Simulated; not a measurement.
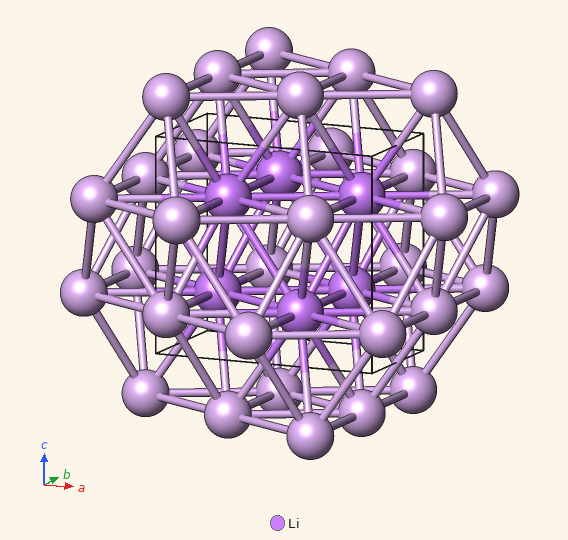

Drawn in the ball-and-stick manner and seen slightly off an axis. The frame is the conventional unit cell; atoms at its boundary are shown with their periodic copies. The first bonded neighbours in the surrounding cells are also shown, in fainter colours.

Unit-cell dimensions: a = 5.39 Å, b = 3.11 Å, c = 5.09 Å, α = 90.00°, β = 90.86°, γ = 90.00°.

### What is the cell content?

4 (lithium), counting shared atoms by their share.

### State the lattice type.

Base-centred monoclinic.

### Give the space group.

C2/m (No. 12), with Li on 4i.

### Give the coordination number of each element.

Counting the bonds as drawn, the numbers of neighbours are Li 12.

The initial geometry was a measured structure from the Crystallography Open Database. The cell was then strained or its atoms displaced on purpose. The program was used for an electronic-structure calculation on it.

Time and hardware: the r2SCAN single point behind this (2 atoms in its input) needed 16 s of wall time on one thread of Intel Xeon 6975P-C (Granite Rapids), with a peak memory of 0.68 GiB. The host was shared, and the program was a development build.
